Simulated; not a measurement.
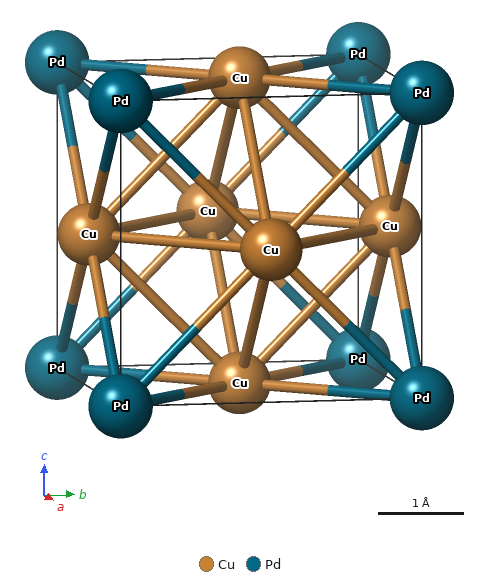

Normal modes of solid Cu$_{3}$Pd, at the zone centre. A ball-and-stick model of the cell of the calculation, seen slightly off an axis.

Level of theory: DFT PBEsol, scalar-relativistic, plane waves, PAW. Set-up: plane-wave cutoff 420 eV; k-point mesh 12 × 12 × 12; occupations fermi dirac; smearing width 0.15 eV; no spin polarisation.

The frequencies depend somewhat on the k-mesh and the smearing.

> Which optical modes does it have, at what frequencies, and is it stable there?

The calculation's cell holds 4 atoms, so there are 9 optical modes, in 3 levels. The optical modes span 2T₁u + T₂u. No level is unstable.

| level | symmetry | frequency (cm⁻¹) | activity |
| --- | --- | --- | --- |
| 1 | T₁u | 152 | infrared-active |
| 2 | T₂u | 184 | silent |
| 3 | T₁u | 250 | infrared-active |

In this calculation the crystal has no gap, so free carriers would screen its infrared response.

The modes drawn as arrows (one member of each degenerate set):

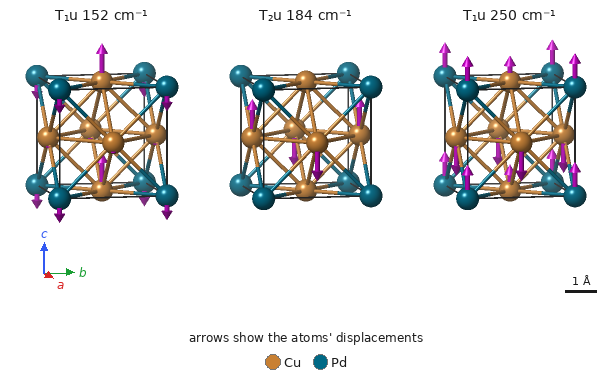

Run time: a run of the PBEsol phonon calculation behind this needed 12 min (wall time) on one thread of Arm Neoverse V2, with a peak memory of 2.2 GiB. Command: `dft run input.yaml --threads 1 --pin off --max-ram 3072MiB --backend cpu --events-out ev --progress --plain --runs-dir out`. The host was shared, and the program was a development build.
